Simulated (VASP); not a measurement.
**A series of single points on Al2Cu**

System: Al2Cu (I4/mcm, 6 atoms in the cell).
Method: Kohn-Sham DFT of a periodic cell, PBEsol, VASP PAW PBE potentials, recommended, no spin polarisation (VASP 6.6.1).

The 7 runs differ only in the geometry, by an even scaling of the cell at fixed fractional positions. The structure derives from an entry of the Crystallography Open Database.

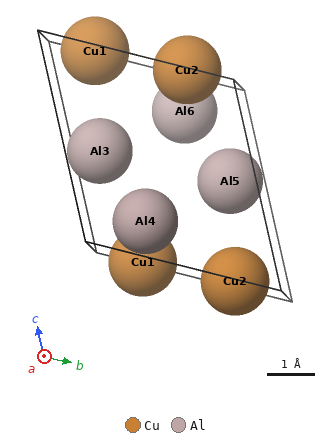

Figure 1. The structure of run 4 (spheres-only view of the cell of the calculation, seen at an oblique angle; atoms are numbered from 1 in the order of the input).

### INCAR of run 4
```
PREC = Accurate ; ENCUT = 520
EDIFF = 1E-7 ; ISMEAR = -1
SIGMA = 0.05 ; LREAL = False
LASPH = True ; NELM = 100
ALGO = Normal ; ISIF = 2
LWAVE = False ; LCHARG = False
GGA = PS ; NBANDS = 26
KPAR = 2
```

### KPOINTS of run 4
```
Automatic mesh
0
Gamma
  7 7 7
```

### POSCAR of run 4
```
Al2Cu
1.0
   -3.0335000000      3.0335000000      2.4385000000
    3.0335000000     -3.0335000000      2.4385000000
    3.0335000000      3.0335000000     -2.4385000000
Cu Al
2 4
Direct
    0.2500000000      0.2500000000      0.0000000000
    0.7500000000      0.7500000000      0.0000000000
    0.3419000000      0.1581000000      0.5000000000
    0.8419000000      0.3419000000      0.1838000000
    0.6581000000      0.8419000000      0.5000000000
    0.1581000000      0.6581000000      0.8162000000
```

Command:
```bash
cat potpaw_PBE.64/Cu/POTCAR potpaw_PBE.64/Al/POTCAR > POTCAR
mpirun -np 2 vasp_std > vasp.out
```

Lattice vectors (Å) and fractional positions of run 4:
```
  -3.033500    3.033500    2.438500
   3.033500   -3.033500    2.438500
   3.033500    3.033500   -2.438500
Cu  0.250000  0.250000  0.000000
Cu  0.750000  0.750000  0.000000
Al  0.341900  0.158100  0.500000
Al  0.841900  0.341900  0.183800
Al  0.658100  0.841900  0.500000
Al  0.158100  0.658100  0.816200
```

Run 2 differs from it as follows:
```diff
-   -3.0335000000      3.0335000000      2.4385000000
-    3.0335000000     -3.0335000000      2.4385000000
-    3.0335000000      3.0335000000     -2.4385000000
+   -2.9925017310      2.9925017310      2.4055432573
+    2.9925017310     -2.9925017310      2.4055432573
+    2.9925017310      2.9925017310     -2.4055432573
```

### Results, with one run withheld

| run | volume per atom (Å³) | free energy per atom, from the lowest run given (meV) | pressure (GPa) |
| --- | --- | --- | --- |
| 1 | 14.062 | 4.07 | 3.45 |
| 2 | 14.361 | ? | ? |
| 3 | 14.660 | 0.00 | −1.23 |
| 4 | 14.960 | 4.13 | −3.20 |
| 5 | 15.259 | 11.78 | −4.99 |
| 6 | 15.558 | 22.58 | −6.59 |
| 7 | 15.857 | 36.20 | −8.00 |

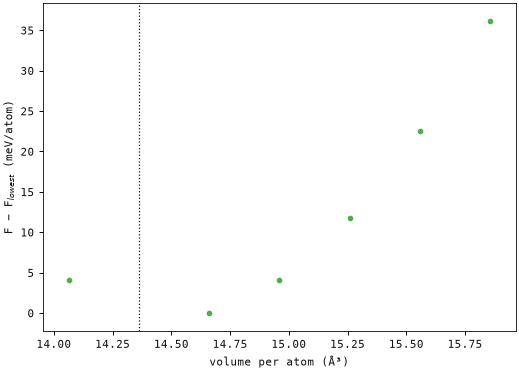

Figure 2. Free energy per atom of the runs given; the dotted line marks run 2.

Fit the runs given and predict run 2.

A cubic polynomial in V^(−2/3) (the Birch–Murnaghan form), fitted to the 6 runs given, misses them by under 0.01 meV per atom. With x = V^(−2/3) − 0.16412 Å⁻², it reads F = 5.8561 − 3164.8 x + 3.8517e+05 x² + 5.0107e+05 x³ (meV per atom). At run 2 it gives −0.17 meV per atom, and the run itself gives −0.18. The slope of the fit gives a pressure −dF/dV of 1.05 GPa there, and the run prints 0.95 GPa. The two needn't agree exactly: the fit is approximate, and the printed stress carries an error of its own. The fit has its minimum at 14.497 Å³ per atom, where V d²F/dV² gives 109 GPa. Cell shape and fractional positions are held, so this is the stiffness under even scaling; the relaxed bulk modulus wasn't computed.

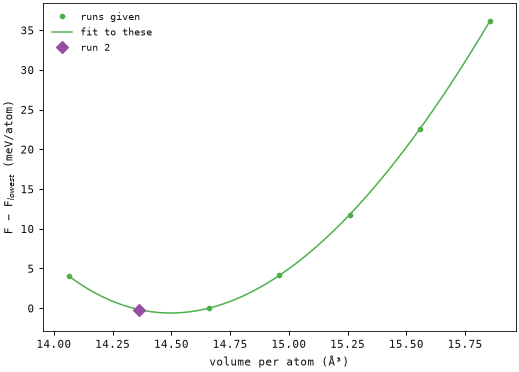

Figure 3. The fit and the withheld run.

### OSZICAR and lines of OUTCAR (run 2)
```
N       E                     dE             d eps       ncg     rms          rms(c)
DAV:   1     0.182621889624E+03    0.18262E+03   -0.13640E+04  2080   0.147E+03
DAV:   2    -0.194378175961E+02   -0.20206E+03   -0.18936E+03  2084   0.285E+02
DAV:   3    -0.310245905171E+02   -0.11587E+02   -0.10931E+02  2668   0.886E+01
DAV:   4    -0.313512532068E+02   -0.32666E+00   -0.32539E+00  3154   0.129E+01
DAV:   5    -0.313552362072E+02   -0.39830E-02   -0.39826E-02  3058   0.148E+00    0.229E+01
DAV:   6    -0.374803462277E+02   -0.61251E+01   -0.12010E+02  2510   0.295E+02    0.192E+01
DAV:   7    -0.266472488448E+02    0.10833E+02   -0.32773E+01  2552   0.112E+02    0.489E+00
DAV:   8    -0.260355042741E+02    0.61174E+00   -0.32619E+00  3240   0.391E+01    0.112E+00
DAV:   9    -0.260171597081E+02    0.18345E-01   -0.22365E-01  2482   0.356E+00    0.331E-01
DAV:  10    -0.260216674115E+02   -0.45077E-02   -0.25439E-02  3376   0.364E+00    0.620E-01
DAV:  11    -0.260183028803E+02    0.33645E-02   -0.36811E-03  3352   0.136E+00    0.350E-01
DAV:  12    -0.260160963299E+02    0.22066E-02   -0.78176E-03  3122   0.235E+00    0.355E-02
DAV:  13    -0.260161439357E+02   -0.47606E-04   -0.61571E-04  2660   0.202E-01    0.278E-02
DAV:  14    -0.260161436220E+02    0.31374E-06   -0.16272E-05  3300   0.309E-02    0.177E-02
DAV:  15    -0.260161403903E+02    0.32316E-05   -0.10658E-05  3000   0.913E-02    0.397E-03
DAV:  16    -0.260161404010E+02   -0.10707E-07   -0.96952E-07  2654   0.876E-03
   1 F= -.26016140E+02 E0= -.26011478E+02  d E =-.932543E-02
[... from OUTCAR:]
  free energy    TOTEN  =       -26.01614040 eV
  energy without entropy =      -26.00681497  energy(sigma->0) =      -26.01147769
 E-fermi :   8.3866     XC(G=0): -11.1055     alpha+bet :-15.0745
  free  energy   TOTEN  =       -26.0161404010 eV
  energy  without entropy=      -26.0068149735  energy(sigma->0) =      -26.01147769
```

Wall times with 6 atoms in the input: PBEsol equation of state (6 runs), 55 s to 1.7 min each; PBEsol single point, 78 s. They ran on 2 MPI ranks of Intel Xeon Platinum 8259CL (Skylake/Cascade Lake). Each time covers all that its run computed. The hosts were shared, so the times are rough.
